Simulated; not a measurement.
## Sn6C: geometry relaxation (part 3 of 3)

Sn6C (slab, 7 atoms in the cell); DFT PBEsol, scalar-relativistic, plane waves, PAW, no spin polarisation; cutoff 420 eV, 9×9×1 k-mesh, Gaussian smearing of 0.1 eV. The structure derives from an entry of the Crystallography Open Database. The input holds or restrains some coordinates. It belongs to a series of runs on one base structure; here: C put at a bridge Sn-Sn site.

**Trajectory as extended XYZ (Å, eV, eV/Å), 13 frames, from step=1 to step=13**
```
7
Lattice="4.6256 0.0000 0.0000 -2.3128 4.0059 0.0000 0.0000 0.0000 27.4977" Properties=species:S:1:pos:R:3:forces:R:3 step=1 energy=-35937.81685
Sn    0.0000    2.6706    8.5000   -0.0005  -0.0003  -0.0352
Sn    0.0000    0.0000    9.4442    0.0108   0.0062  -0.1068
Sn    0.0000    0.0000   12.2768   -0.0446  -0.0258   0.1596
Sn    2.3128    1.3353   13.2271    0.1384   0.0799   0.0511
Sn    2.3128    1.3353   16.1148   -0.1744  -0.1007   0.2980
Sn    0.0000    2.6706   17.0436    0.1315   0.0759   1.1773
C    -1.1564    2.0029   18.7436   -0.0609  -0.0352  -1.5443
7
Lattice="4.6256 0.0000 0.0000 -2.3128 4.0059 0.0000 0.0000 0.0000 27.4977" Properties=species:S:1:pos:R:3:forces:R:3 step=2 energy=-35938.19603
Sn    0.0000    2.6706    8.5000   -0.0054  -0.0031  -0.0459
Sn    0.0000    0.0000    9.4442    0.0144   0.0083  -0.0903
Sn    0.0000    0.0000   12.2768    0.0870   0.0502   0.2159
Sn    2.3329    1.3469   13.2476    0.0262   0.0151   0.1235
Sn    2.3075    1.3322   16.1673    0.2190   0.1265   0.3845
Sn    0.0674    2.7095   17.1258    0.1655   0.0956   0.6993
C    -1.2446    1.9520   18.5774   -0.5069  -0.2926  -1.2877
7
Lattice="4.6256 0.0000 0.0000 -2.3128 4.0059 0.0000 0.0000 0.0000 27.4977" Properties=species:S:1:pos:R:3:forces:R:3 step=3 energy=-35938.53899
Sn    0.0000    2.6706    8.5000   -0.0060  -0.0035  -0.0518
Sn    0.0000    0.0000    9.4442    0.0127   0.0073  -0.0815
Sn    0.0000    0.0000   12.2768    0.1831   0.1057   0.2545
Sn    2.3482    1.3557   13.2642   -0.0669  -0.0386   0.1694
Sn    2.3108    1.3341   16.2075    0.3652   0.2109   0.2653
Sn    0.1224    2.7413   17.1869   -0.0119  -0.0069   0.6775
C    -1.3468    1.8930   18.4159   -0.4761  -0.2749  -1.2330
7
Lattice="4.6256 0.0000 0.0000 -2.3128 4.0059 0.0000 0.0000 0.0000 27.4977" Properties=species:S:1:pos:R:3:forces:R:3 step=4 energy=-35938.80223
Sn    0.0000    2.6706    8.5000   -0.0115  -0.0066  -0.0508
Sn    0.0000    0.0000    9.4442    0.0167   0.0096  -0.0825
Sn    0.0000    0.0000   12.2768    0.1700   0.0981   0.3142
Sn    2.3468    1.3549   13.2867   -0.0532  -0.0307   0.1656
Sn    2.3482    1.3557   16.2425   -0.0523  -0.0302  -0.4136
Sn    0.1523    2.7585   17.2621    0.1254   0.0724   0.5712
C    -1.4377    1.8405   18.2510   -0.1950  -0.1126  -0.5033
7
Lattice="4.6256 0.0000 0.0000 -2.3128 4.0059 0.0000 0.0000 0.0000 27.4977" Properties=species:S:1:pos:R:3:forces:R:3 step=5 energy=-35939.00755
Sn    0.0000    2.6706    8.5000   -0.0212  -0.0122  -0.0417
Sn    0.0000    0.0000    9.4442    0.0135   0.0078  -0.1300
Sn    0.0000    0.0000   12.2768    0.1271   0.0734   0.2892
Sn    2.3363    1.3488   13.2694   -0.0114  -0.0066  -0.0663
Sn    2.3024    1.3293   16.1339   -0.0278  -0.0161  -0.2891
Sn    0.2131    2.7936   17.4413    0.1868   0.1079   0.3727
C    -1.5252    1.7900   18.0983   -0.2671  -0.1542  -0.1350
7
Lattice="4.6256 0.0000 0.0000 -2.3128 4.0059 0.0000 0.0000 0.0000 27.4977" Properties=species:S:1:pos:R:3:forces:R:3 step=6 energy=-35939.14146
Sn    0.0000    2.6706    8.5000   -0.0107  -0.0062  -0.0355
Sn    0.0000    0.0000    9.4442   -0.0060  -0.0035  -0.1560
Sn    0.0000    0.0000   12.2768    0.1253   0.0723   0.1441
Sn    2.3326    1.3467   13.2184   -0.0010  -0.0006  -0.0342
Sn    2.2810    1.3169   16.0480   -0.0711  -0.0411   0.0004
Sn    0.2548    2.8177   17.6302    0.1626   0.0939   0.3204
C    -1.6117    1.7401   18.0294   -0.1992  -0.1150  -0.2400
7
Lattice="4.6256 0.0000 0.0000 -2.3128 4.0059 0.0000 0.0000 0.0000 27.4977" Properties=species:S:1:pos:R:3:forces:R:3 step=7 energy=-35939.22694
Sn    0.0000    2.6706    8.5000   -0.0045  -0.0026  -0.0304
Sn    0.0000    0.0000    9.4442   -0.0160  -0.0093  -0.1515
Sn    0.0000    0.0000   12.2768    0.1037   0.0599   0.1306
Sn    2.3301    1.3453   13.2166    0.0028   0.0016   0.0111
Sn    2.1777    1.2573   16.0519   -0.0615  -0.0355   0.0185
Sn    0.2269    2.8016   17.8276    0.1331   0.0768   0.2092
C    -1.7088    1.6840   18.0093   -0.1571  -0.0907  -0.1874
7
Lattice="4.6256 0.0000 0.0000 -2.3128 4.0059 0.0000 0.0000 0.0000 27.4977" Properties=species:S:1:pos:R:3:forces:R:3 step=8 energy=-35939.27055
Sn    0.0000    2.6706    8.5000   -0.0055  -0.0031  -0.0146
Sn    0.0000    0.0000    9.4442   -0.0163  -0.0094  -0.1427
Sn    0.0000    0.0000   12.2768    0.0758   0.0438   0.1591
Sn    2.3283    1.3442   13.2342   -0.0047  -0.0027  -0.0335
Sn    2.0045    1.1573   16.0516   -0.0628  -0.0363  -0.0453
Sn    0.1273    2.7441   17.9656    0.0152   0.0088   0.0594
C    -1.8610    1.5961   17.9742   -0.0031  -0.0018   0.0163
7
Lattice="4.6256 0.0000 0.0000 -2.3128 4.0059 0.0000 0.0000 0.0000 27.4977" Properties=species:S:1:pos:R:3:forces:R:3 step=9 energy=-35939.27869
Sn    0.0000    2.6706    8.5000   -0.0100  -0.0058   0.0052
Sn    0.0000    0.0000    9.4442   -0.0123  -0.0071  -0.1576
Sn    0.0000    0.0000   12.2768    0.0431   0.0249   0.1506
Sn    2.3251    1.3424   13.2361    0.0027   0.0016   0.0124
Sn    1.8316    1.0575   16.0387    0.0197   0.0114   0.0583
Sn    0.0113    2.6771   18.0010   -0.0149  -0.0086  -0.0310
C    -1.9839    1.5251   17.9505   -0.0282  -0.0163  -0.0379
7
Lattice="4.6256 0.0000 0.0000 -2.3128 4.0059 0.0000 0.0000 0.0000 27.4977" Properties=species:S:1:pos:R:3:forces:R:3 step=10 energy=-35939.28093
Sn    0.0000    2.6706    8.5000   -0.0170  -0.0098   0.0194
Sn    0.0000    0.0000    9.4442   -0.0066  -0.0038  -0.1651
Sn    0.0000    0.0000   12.2768    0.0312   0.0180   0.1565
Sn    2.3247    1.3421   13.2447   -0.0114  -0.0066   0.0549
Sn    1.6965    0.9795   16.0331   -0.0001   0.0000  -0.1822
Sn   -0.1232    2.5994   17.9663   -0.0429  -0.0248   0.0123
C    -2.1152    1.4494   17.9319    0.0468   0.0270   0.1042
7
Lattice="4.6256 0.0000 0.0000 -2.3128 4.0059 0.0000 0.0000 0.0000 27.4977" Properties=species:S:1:pos:R:3:forces:R:3 step=11 energy=-35939.28378
Sn    0.0000    2.6706    8.5000   -0.0197  -0.0114   0.0240
Sn    0.0000    0.0000    9.4442   -0.0044  -0.0025  -0.1622
Sn    0.0000    0.0000   12.2768    0.0321   0.0185   0.1661
Sn    2.3257    1.3427   13.2563   -0.0083  -0.0048   0.0007
Sn    1.6247    0.9380   16.0134    0.0101   0.0058  -0.0523
Sn   -0.2268    2.5396   17.9540    0.0021   0.0012  -0.0159
C    -2.2063    1.3968   17.9319   -0.0122  -0.0071   0.0391
7
Lattice="4.6256 0.0000 0.0000 -2.3128 4.0059 0.0000 0.0000 0.0000 27.4977" Properties=species:S:1:pos:R:3:forces:R:3 step=12 energy=-35939.28492
Sn    0.0000    2.6706    8.5000   -0.0224  -0.0129   0.0292
Sn    0.0000    0.0000    9.4442   -0.0035  -0.0020  -0.1672
Sn    0.0000    0.0000   12.2768    0.0255   0.0147   0.1133
Sn    2.3249    1.3423   13.2446   -0.0001  -0.0001   0.0216
Sn    1.5530    0.8966   15.9708    0.0105   0.0061   0.0329
Sn   -0.3374    2.4758   17.9025    0.0030   0.0017  -0.0022
C    -2.3150    1.3340   17.9165   -0.0129  -0.0075  -0.0276
7
Lattice="4.6256 0.0000 0.0000 -2.3128 4.0059 0.0000 0.0000 0.0000 27.4977" Properties=species:S:1:pos:R:3:forces:R:3 step=13 energy=-35939.28507
Sn    0.0000    2.6706    8.5000   -0.0221  -0.0127   0.0279
Sn    0.0000    0.0000    9.4442   -0.0038  -0.0022  -0.1620
Sn    0.0000    0.0000   12.2768    0.0257   0.0149   0.1384
Sn    2.3251    1.3424   13.2541    0.0010   0.0006  -0.0066
Sn    1.5590    0.9001   15.9813    0.0007   0.0004   0.0062
Sn   -0.3322    2.4788   17.9115    0.0006   0.0003   0.0003
C    -2.3103    1.3367   17.9246   -0.0022  -0.0012  -0.0041
```

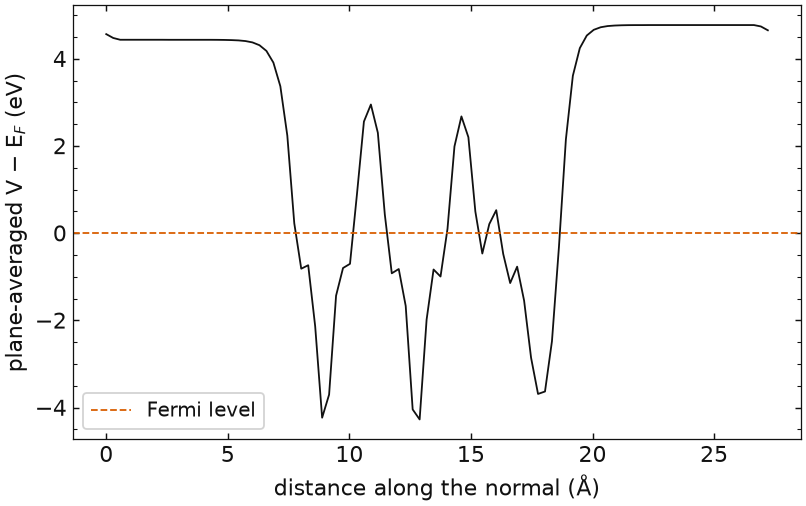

**Figure 1.** Plane average of the electrostatic potential energy of an electron across the cell, from the Fermi level. The vacuum level lies 4.77 eV above the Fermi level on the upper side and 4.43 eV on the lower.

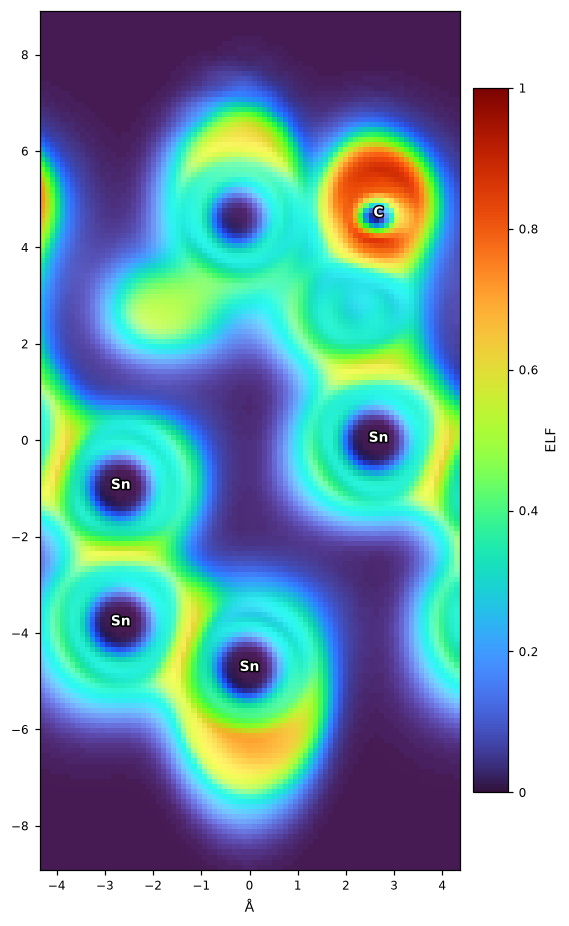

**Figure 2.** ELF on the (110) plane of the calculation cell, a cut from vacuum to vacuum. The section cuts through Sn and C sites. Sn–Sn (2.83 Å): the ELF peaks at about 0.60 between the atoms. In a PAW calculation such maps are meaningful between the atoms, not at the nuclei.

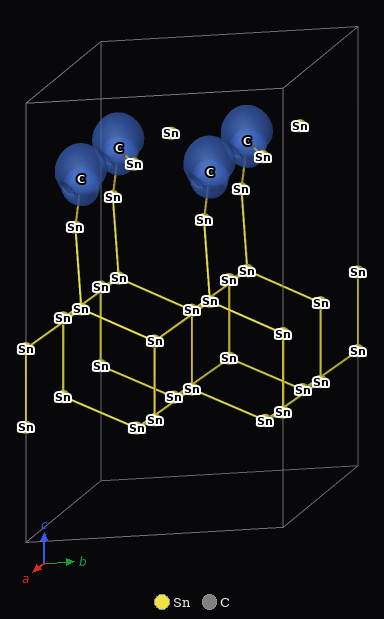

**Figure 3.** Isosurface of the ELF at 0.75 (blue), seen slightly off an axis. Core shells and regions of very low density are left out. Sticks mark near contacts. Counts are for one cell; the picture repeats the cell along the surface. Profiles from the grid: Sn–C (2.13 Å): the ELF is about 0.40 at the midpoint. Sn–Sn (2.83 Å): the ELF peaks at about 0.60 between the atoms.

This output came from the following input.

**Input**
```yaml
crystal:
  lattice:
    - [4.6255804178, 0.0, 0.0]
    - [-2.3127902089, 4.0058701491, 0.0]
    - [0.0, 0.0, 27.4977338409]
  atoms:
    - { symbol: Sn, position: [0.3333333333, 0.6666666667, 0.3091163821] }
    - { symbol: Sn, position: [0.0, 0.0, 0.3434534898] }
    - { symbol: Sn, position: [0.0, 0.0, 0.4464648129] }
    - { symbol: Sn, position: [0.6666666667, 0.3333333333, 0.4810263547] }
    - { symbol: Sn, position: [0.6666666667, 0.3333333333, 0.5860392273] }
    - { symbol: Sn, position: [0.3333333333, 0.6666666667, 0.6198170079] }
    - { symbol: C, position: [0.0, 0.5, 0.6816402843] }
basis:
  ecutwfc: 420
kpoints:
  mp_grid: { grid: [9, 9, 1] }
hamiltonian:
  xc: pbesol
scf:
  occupations: { method: gaussian, width: 0.1 }
output:
  forces: true
  eigenvalues: true
  write_density: true
  write_potential: true
  elf: true
  volumetric_format: npy
relax:
  adjacent_minimum: "off"
  f_tol: 0.03
  max_steps: 70
  constraints: [{ sites: [0, 1, 2] }]
efield:
  axis: 3
  dipole_correction: true
  ramp_width: 0.04
```

Launch command:
```bash
dft run input.yaml --threads 1 --pin off --max-ram 2560MiB --backend cpu --events-out ev --progress --plain --runs-dir out
```

**Results in brief**

- outcome: converged under the restraints of the input
- electrons treated: 88
- free energy: −35939.2851 eV
- work function, top face: 4.77 eV
- work function, bottom face: 4.43 eV
- Fermi energy: 0.402 eV
- gap on the k-point mesh: none (metallic)
- final volume: 509.52 Å³
- work function (upper face): 4.77 eV
- largest force (length of the vector) at the end, held atoms and coordinates included: 0.162 eV/Å
- hardware: 1 thread of Intel Xeon @ 2.50GHz (Skylake/Cascade Lake), 189 GiB of memory available, shared host
- wall time: 27 min
- peak memory: 0.9 GiB
